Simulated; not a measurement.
Input structure:

```yaml
crystal:
  lattice:
    - [2.93846, 0.00000, 0.00000]
    - [-1.46923, 2.54478, 0.00000]
    - [0.00000, 0.00000, 9.30127]
  atoms:
    - { symbol: Ti, position: [0.00000, 0.00000, 0.00000] }
    - { symbol: Ti, position: [0.01943, 0.99816, 0.50008] }
    - { symbol: Ti, position: [0.33333, 0.66667, 0.25000] }
    - { symbol: Ti, position: [0.33333, 0.66667, 0.75000] }
```

Question: Say what kind of structure these coordinates give.

Answer: The element is titanium. Strictly the space group is Pm (No. 6, within 0.01 Å). It is a distorted form of a primitive hexagonal structure, space group P6_3/mmc (No. 194) within 0.25 Å: hexagonal close-packed (Mg type). The cell holds four atoms. Each Ti atom is coordinated by twelve Ti in an anticuboctahedral arrangement at 2.85 to 2.94 Å. The bonds build a three-dimensional framework.

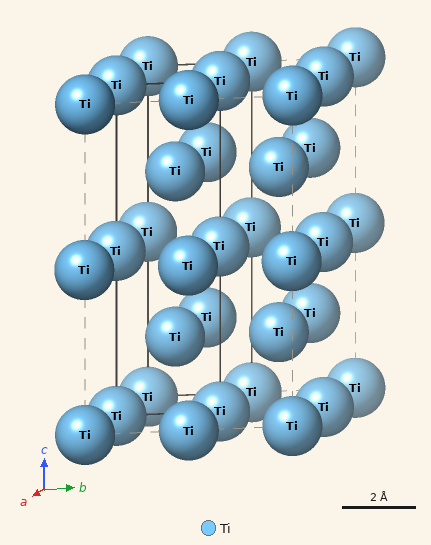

Shown here is a spheres-only view of the crystal, taken slightly off an axis. A block of 2×2×1 cells is shown, with one unit cell in solid outline. Colours: titanium blue.

The cell started as a structure as deposited in the Crystallography Open Database. The cell was then strained or its atoms displaced on purpose. The program was used for an electronic-structure calculation on it.

Time and hardware: the PBE single point behind this (4 atoms in its input) needed 34 s on 2 threads of Arm Neoverse V1, with a peak memory of 0.66 GiB. The command was `dft run input.yaml --threads 2 --pin off --max-ram 5120MiB --backend cpu --events-out ev --progress --plain --runs-dir out`. The host was shared, so the time is rough. The program was a development build.
